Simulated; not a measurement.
System: Os, space group P6_3/mmc (No. 194).

The given structure:
```yaml
crystal:
  lattice:
    - [2.73410, 0.00000, 0.00000]
    - [-1.36705, 2.36780, 0.00000]
    - [0.00000, 0.00000, 4.31970]
  atoms:
    - { symbol: Os, position: [0.33333, 0.66667, 0.25000] }
    - { symbol: Os, position: [0.66667, 0.33333, 0.75000] }
```

Computed with an electronic-structure code: one atom of a crystal moved over a plane, all else fixed, by plane-wave density functional theory with PAW datasets, free energies less that of the undisturbed cell. Level: PBE, no spin polarisation.

- wave cutoff: 420 eV
- k mesh: 18×18×12
- occupations: Gaussian
- smearing width: 0.15 eV
- k shift: (0, 0, 0) (mesh steps)
- start: as given
- moved atom: 1
- direction 1: (1, 0, 0) (Cartesian unit vector)
- direction 2: (0, 0, 1) (Cartesian unit vector)

Describe the result: the map of the energy change over displacement d2 and displacement d1. The grid: displacement d2 −0.2, −0.1, 0, 0.1, 0.2 Å; displacement d1 −0.2, −0.1, 0, 0.1, 0.2 Å.

At the origin the energy is lower than all eight neighbouring grid points, so a minimum lies at or close to the given structure. The energy change is least, 0.0000 eV/cell, at displacement d2 of 0 Å and displacement d1 of 0 Å, and largest, 0.5772 eV/cell, at displacement d2 of −0.2 Å and displacement d1 of −0.2 Å (and at equivalent points). Near the origin the softest direction lies along displacement d1; the curvature across the valley is 1.9 times that along it.

Energy change (eV/cell); rows displacement d1 (Å), columns displacement d2 (Å):
```csv
,-0.2,-0.1,0,0.1,0.2
-0.2,0.5772,0.2863,0.1929,0.2863,0.5772
-0.1,0.4276,0.1406,0.0485,0.1406,0.4276
0,0.3764,0.0914,0.0000,0.0914,0.3764
0.1,0.4276,0.1406,0.0485,0.1406,0.4276
0.2,0.5772,0.2863,0.1929,0.2863,0.5772
```

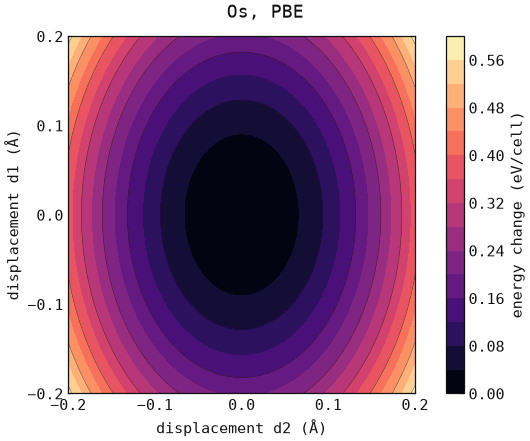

Limits of the calculation: reference crystal is not relaxed.

Timing: 9 of the runs behind this (PBE single point; inputs of 2 atoms) took 9.3 to 72 s of wall time each (median 29 s), on one thread of Arm Neoverse V1. Launch command: `dft run input.yaml --threads 1 --pin off --max-ram 2560MiB --backend cpu --events-out ev --progress --plain --runs-dir out`. The hosts were shared, so the times are rough. The program was a development build.
